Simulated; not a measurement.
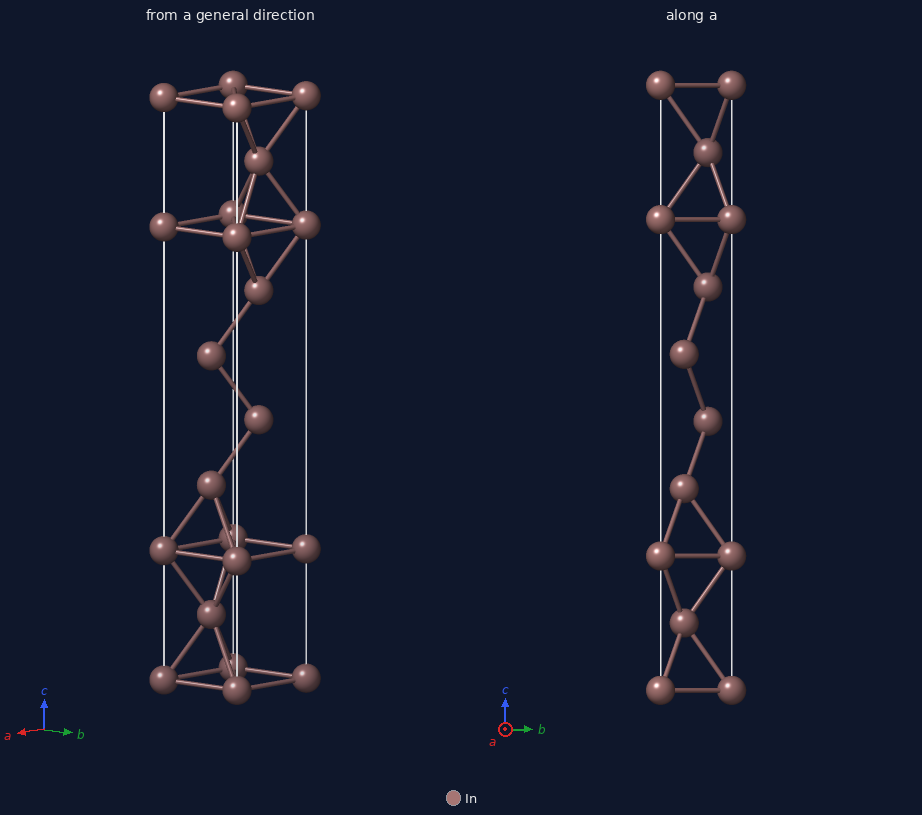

The crystal in a ball-and-stick representation, seen from a general direction and along the a axis. Atoms at the boundary of the conventional unit cell (the box) are drawn once for each face, edge or corner they touch.

Cell parameters: a = 3.31 Å, b = 3.31 Å, c = 24.36 Å, α = 90.00°, β = 90.00°, γ = 120.00°.

Bonds shown: In–In up to 3.46 Å (cut-off distances).

Determine the atoms per cell.

9 (indium), counting shared atoms by their share.

What is the Hermann-Mauguin symbol of the space group?

R-3m (No. 166), with In on 3a and In on 6c.

What structure family is shown?

Α-samarium (9R) type.

Its origin is a structure listed in the Materials Project. The structure drawn was relaxed with DFT PBEsol, scalar-relativistic, plane waves, PAW.

The PBEsol cell relaxation behind this (3 atoms in its input) took 91 s of wall time on one thread (processor not recorded). The program was a development build.
